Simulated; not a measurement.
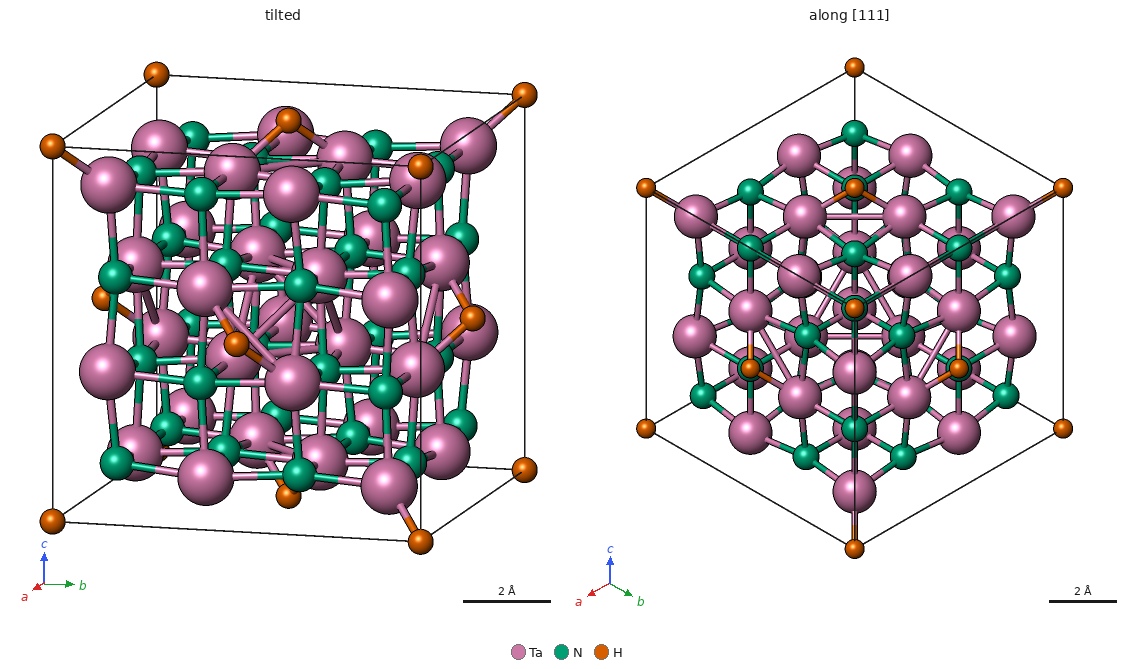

This ball-and-stick model is shown slightly off an axis and along [111]. The edges of the conventional unit cell are marked.

State composition, symmetry and coordination.

The formula is Ta$_{8}$HN$_{8}$. The structure has F-43m (No. 216) symmetry and a face-centred cubic lattice. Cell content 32 Ta, 4 H, 32 N; Z = 4. Coordination numbers (contacts within bonding distance): Ta 9 to 10 (mean 9.5), H 4 and N 6. Some metal-metal contacts may not be counted.

The cell started as a structure as deposited in the Crystallography Open Database, repeated into a supercell with a point defect put in. Later steps of the study changed the cell or its atoms. A calculation with the program used it as input.

Timing: a run of the PBE path search behind this (17 atoms in its input) needed 30 min of wall time on 4 threads of Intel Xeon Platinum 8488C (Sapphire Rapids), with a peak memory of 3.5 GiB. The host was shared, and the program was a development build.
